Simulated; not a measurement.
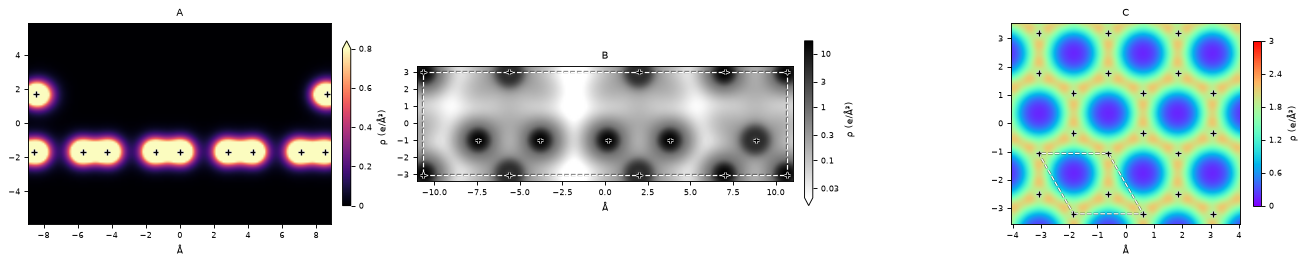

The valence pseudo-density of 3 systems, each on a plane through atoms (crosses mark nuclei in the plane).

All numbers below come from DFT PBE+D3(BJ), scalar-relativistic, plane waves, PAW.

System 1: HC$_{17}$ (slab), the (110) plane of the calculation cell, a cut from vacuum to vacuum. 

```yaml
crystal:
  lattice:
    - [9.86020, 0.00000, 0.00000]
    - [-4.93010, 8.53918, 0.00000]
    - [0.00000, 0.00000, 18.00161]
  atoms:
    - { symbol: C, position: [0.41667, 0.33333, 0.44440] }
    - { symbol: C, position: [0.41662, 0.58329, 0.44419] }
    - { symbol: C, position: [0.41668, 0.83329, 0.44408] }
    - { symbol: C, position: [0.41668, 0.08331, 0.44411] }
    - { symbol: C, position: [0.66671, 0.33332, 0.44420] }
    - { symbol: C, position: [0.66670, 0.58334, 0.44403] }
    - { symbol: C, position: [0.66669, 0.83332, 0.44390] }
    - { symbol: C, position: [0.66671, 0.08333, 0.44407] }
    - { symbol: C, position: [0.91670, 0.33332, 0.44406] }
    - { symbol: C, position: [0.91675, 0.58333, 0.44376] }
    - { symbol: C, position: [0.91676, 0.83335, 0.44311] }
    - { symbol: C, position: [0.91675, 0.08336, 0.44376] }
    - { symbol: C, position: [0.16664, 0.33329, 0.44412] }
    - { symbol: C, position: [0.16665, 0.58330, 0.44399] }
    - { symbol: C, position: [0.16660, 0.83331, 0.44342] }
    - { symbol: C, position: [0.16659, 0.08322, 0.44355] }
    - { symbol: C, position: [0.33331, 0.16661, 0.44409] }
    - { symbol: C, position: [0.33331, 0.41664, 0.44427] }
    - { symbol: C, position: [0.33332, 0.66663, 0.44407] }
    - { symbol: C, position: [0.33332, 0.91663, 0.44389] }
    - { symbol: C, position: [0.58340, 0.16667, 0.44418] }
    - { symbol: C, position: [0.58335, 0.41663, 0.44434] }
    - { symbol: C, position: [0.58334, 0.66664, 0.44410] }
    - { symbol: C, position: [0.58335, 0.91667, 0.44409] }
    - { symbol: C, position: [0.83337, 0.16666, 0.44401] }
    - { symbol: C, position: [0.83338, 0.41666, 0.44405] }
    - { symbol: C, position: [0.83344, 0.66674, 0.44353] }
    - { symbol: C, position: [0.83343, 0.91665, 0.44348] }
    - { symbol: C, position: [0.08328, 0.16663, 0.44383] }
    - { symbol: C, position: [0.08332, 0.41663, 0.44409] }
    - { symbol: C, position: [0.08329, 0.66660, 0.44371] }
    - { symbol: C, position: [0.08328, 0.91662, 0.44308] }
    - { symbol: C, position: [0.08037, 0.91478, 0.63062] }
    - { symbol: C, position: [0.93913, 0.84294, 0.63182] }
    - { symbol: H, position: [0.20560, 0.97850, 0.62826] }
    - { symbol: H, position: [0.81380, 0.77919, 0.63158] }
```

System 2: C, the (001) plane of the conventional cell. Space group R-3m.

```xyz
6
Lattice="2.4650 0.0000 0.0000 -1.2325 2.1348 0.0000 0.0000 0.0000 10.0457" Properties=species:S:1:pos:R:3 pbc="T T T"
C     0.0000    0.0000    1.6735
C     1.2325    0.7116    5.0220
C     0.0000    1.4232    8.3705
C     1.2325    0.7116    1.6751
C     0.0000    1.4232    5.0236
C     0.0000    0.0000    8.3721
```

System 3: Te$_{2}$W, the (110) plane of the conventional cell. Space group P-6m2; a structure from a database of computed crystals, not necessarily the ambient phase.

```
Te W
1.0
     3.49973    0.00000    0.00000
    -1.74986    3.03085    0.00000
     0.00000    0.00000   21.35604
Te W
6 3
Direct
  0.00000 0.00000 0.08548
  0.33333 0.66667 0.59306
  0.33333 0.66667 0.23591
  0.33333 0.66667 0.76409
  0.33333 0.66667 0.40694
  0.00000 0.00000 0.91452
  0.00000 0.00000 0.67855
  0.00000 0.00000 0.32145
  0.33333 0.66667 0.00000
```

**Match each panel to its system.**

Panel A is system 1, HC$_{17}$: the plane holds C. Panel B is system 3, Te$_{2}$W: the plane holds Te and W. Te–W (2.72 Å): ρ is about 0.47 e/Å³ halfway. Panel C is system 2, C: the plane holds C. C–C (1.42 Å): ρ is about 2 e/Å³ halfway.

Wall-clock times: PBE+D3(BJ) single point (36 atoms), 18 s on 4 threads; PBE+D3(BJ) cell relaxation (2 runs, 2 to 9 atoms), 23 s to 1.7 min each on 1 to 4 threads. They ran on Intel Xeon Platinum 8259CL (Skylake/Cascade Lake) or Intel Xeon Platinum 8375C (Ice Lake). Launch command of the longest: `dft run input.yaml --threads 4 --pin off --max-ram 10240MiB --backend cpu --events-out ev --progress --plain --runs-dir out`. This isn't a like-for-like benchmark. The hosts were shared with other jobs. The program was a development build.
